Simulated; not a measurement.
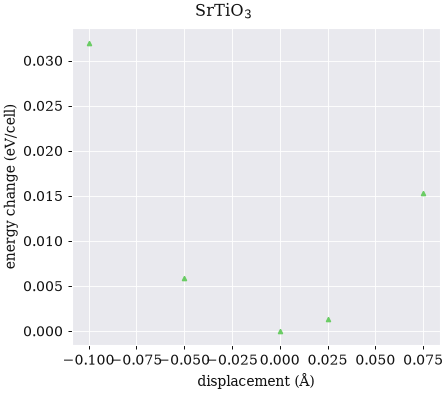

The figure shows the energy change against displacement for SrTiO₃, space group I4/mcm (No. 140).

Structure:
```
CELL_PARAMETERS angstrom
-2.74354 2.74354 3.90431
2.74354 -2.74354 3.90431
2.74354 2.74354 -3.90431
ATOMIC_POSITIONS crystal
Sr 0.75000 0.25000 0.50000
Sr 0.25000 0.75000 0.50000
Ti 0.00000 0.00000 0.00000
Ti 0.50000 0.50000 0.00000
O 0.25000 0.25000 0.00000
O 0.75000 0.75000 0.00000
O 0.72535 0.22535 0.95071
O 0.22535 0.27465 0.50000
O 0.27465 0.77465 0.04929
O 0.77465 0.72535 0.50000
```

Calculation: all atoms of one element of a crystal moved along a line, all else fixed, by plane-wave density functional theory with PAW datasets, free energies less that of the undisturbed cell, pressure positive in compression; scalar-relativistic. Level: PBEsol, no spin polarisation.

wave cutoff 420 eV; k mesh 8×8×8; occupations Gaussian; smearing width 0.05 eV; k shift (0, 0, 0) (mesh steps); start relaxed; moved element Ti; direction (0.6343, −0.7731, 0) (Cartesian unit vector).

From this curve and the settings, what does the calculation give for the force along the direction (sum over moved atoms), pressure and gap on the k mesh at the same points?

The force along the direction (sum over moved atoms) falls from 0.86 eV/Å at displacement −0.100 Å to −0.50 eV/Å at 0.075 Å, and changes sign near 0.000 Å. The pressure goes from 0.670 GPa at displacement −0.100 Å to 0.376 GPa at 0.075 Å, not monotonically, with a low of 0.010 GPa at 0.000 Å. The gap on the k mesh stays open and runs from 1.973 eV at displacement −0.100 Å to 1.972 eV at 0.075 Å, with its least value, 1.968 eV, at 0.000 Å.

| displacement (Å) | force along the direction (sum over moved atoms) (eV/Å) | pressure (GPa) | gap on the k mesh (eV) |
| --- | --- | --- | --- |
| −0.100 | 0.86 | 0.670 | 1.973 |
| −0.050 | 0.26 | 0.171 | 1.970 |
| 0.000 | 0.00 | 0.010 | 1.968 |
| 0.025 | −0.11 | 0.050 | 1.969 |
| 0.075 | −0.50 | 0.376 | 1.972 |

Cost: 5 of the runs behind this (PBEsol single point; inputs of 10 atoms) took 31 to 78 s of wall time each (median 75 s), on 2 threads of Intel Xeon at 2.5 GHz (Skylake/Cascade Lake). Launch command: `dft run input.yaml --threads 2 --pin off --max-ram 5120MiB --backend cpu --events-out ev --progress --plain --runs-dir out`. The hosts were shared, so the times are rough. The program was a development build.
